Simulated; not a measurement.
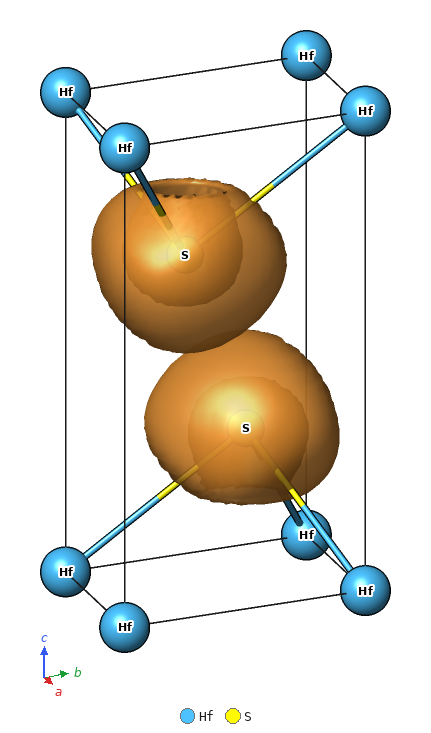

The picture shows: HfS₂. Isosurface of the electron localisation function at 0.8 (orange), seen slightly off an axis. Core shells and regions of very low density are left out. Sticks mark near contacts.

Space group P-3m1; a cell that goes back to a database of computed crystals (as listed there, or changed since), not necessarily the ambient phase; computed pressure about 16 GPa in this cell.

Level of theory: DFT PBEsol, scalar-relativistic, plane waves, PAW.

In a PAW calculation such maps are meaningful between the atoms, not at the nuclei.

Question: What do the ELF domains correspond to?

Answer: The surface consists of two regions wrapped around S (the valence shell of each), counted in one cell of 3 atoms. Any copies at cell faces, edges or corners count once.

Values along some short contacts:
Hf–S (2.46 Å): the ELF peaks at about 0.85 in the valence shell of S, 0.8 Å from its nucleus, and is about 0.35 at the midpoint.

Question: Metal or insulator at this level of theory?

Answer: It is gapless in this calculation (a metal or semimetal).

The PBEsol cell relaxation behind this (3 atoms in its input) took 48 s on one thread of Intel Xeon Platinum 8488C (Sapphire Rapids), with a peak memory of 0.5 GiB. Launch command: `dft run input.yaml --threads 1 --pin off --max-ram 3072MiB --backend cpu --events-out ev --progress --plain --runs-dir out`. The host was shared, and the program was a development build.
